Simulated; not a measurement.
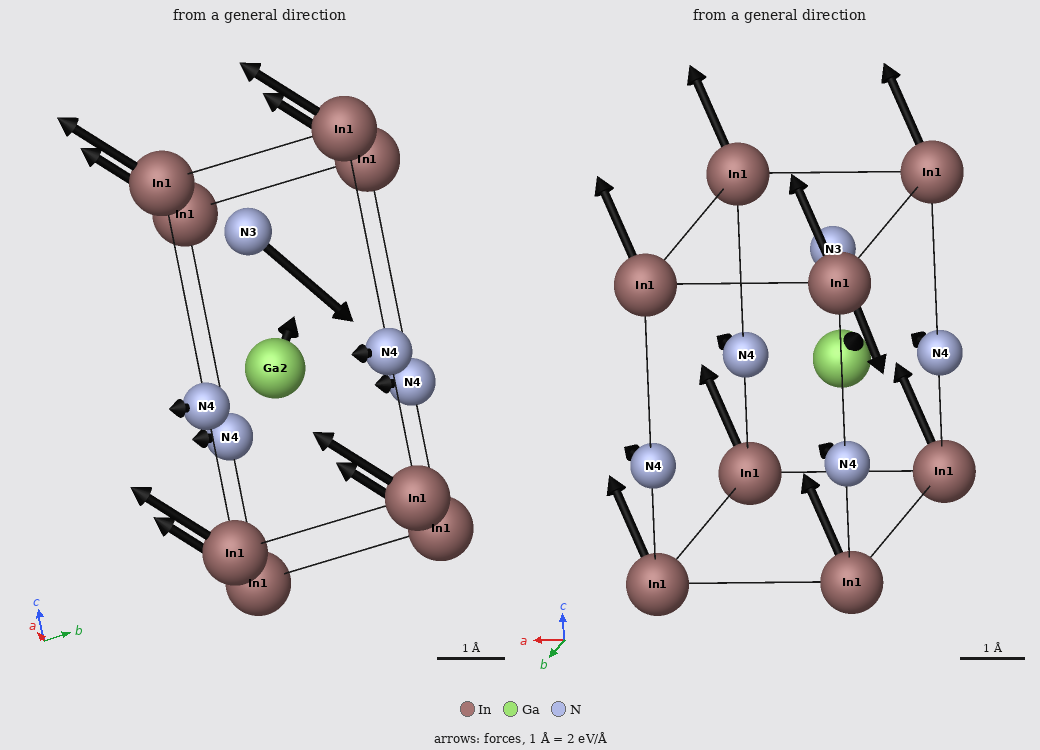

Structure drawing (spheres-only), viewed from two general directions. The parallelepiped is the cell (the run's own, in a reduced setting). The arrows are the computed forces on the atoms.

System: InGaN2. Setup: DFT r2SCAN, scalar-relativistic, plane waves, PAW; E_cut = 500 eV, k-points about 0.19 Å⁻¹ apart, Gaussian smearing of 0.05 eV, no spin polarisation.

### Is the structure at rest?

No. The atoms still feel forces of up to about 3.6 eV/Å, far above a usual threshold of 0.01 to 0.03 eV/Å.

### Identify the atom with the maximum force.

N3, about 3.6 eV/Å.

Provenance: a structure listed in the Materials Project. The cell was then strained or its atoms displaced on purpose. A calculation with the program used it as input.

Timing: the r2SCAN single point behind this (4 atoms in its input) took 46 s of wall time on 2 threads of Arm Neoverse V2, with a peak memory of 0.94 GiB. The host was shared, and the program was a development build.
